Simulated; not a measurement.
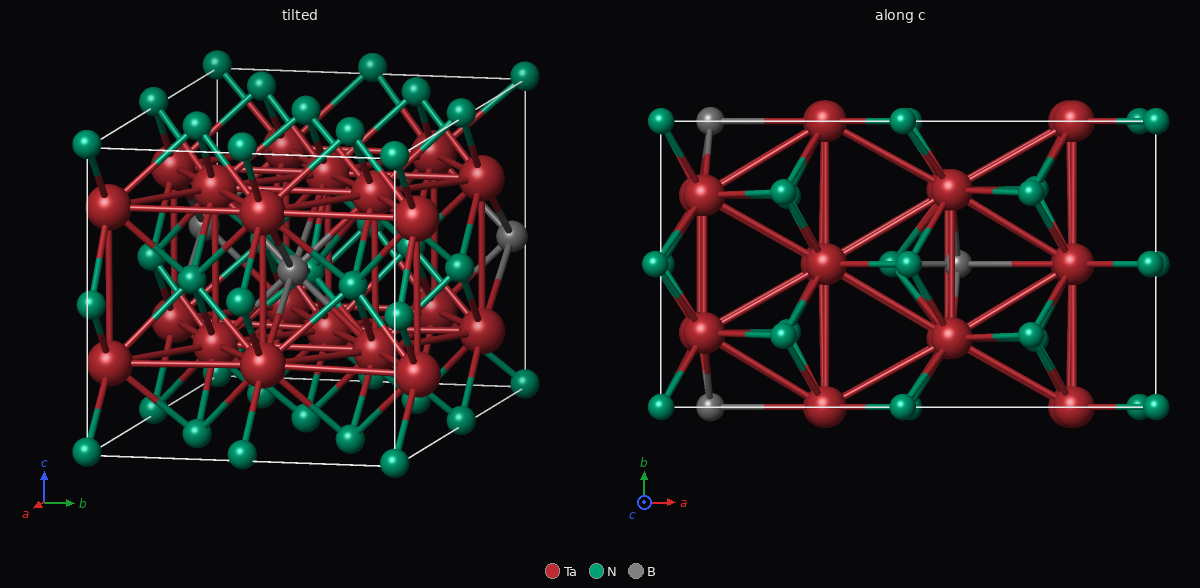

The figure gives a ball-and-stick picture of the atoms, viewed slightly off an axis and along the c axis. The lines enclose the conventional unit cell; boundary atoms appear with their images.

- The material is Ta₈BN₈.
- Space group Cm (No. 8), lattice base-centred monoclinic.
- It has 34 atoms to the cell (16 Ta, 2 B, 16 N).
- Counting atoms within bonding range gives coordination numbers of Ta 14 to 15 (mean 14.9), B 8 and N 6 to 7 (mean 6.1).

The structure was taken from a structure as deposited in the Crystallography Open Database, repeated into a supercell with a point defect put in. Later steps of the study changed the cell or its atoms. The atoms were relaxed in a fixed cell with the program, DFT PBE, scalar-relativistic, plane waves, PAW.

Timing: the PBE relaxation behind this (17 atoms in its input) needed 6.4 min (wall time) on 4 threads of virtual AMD Turin (Zen 5), with a peak memory of 1.1 GiB. The host was shared, so the time is rough. The program was a development build.
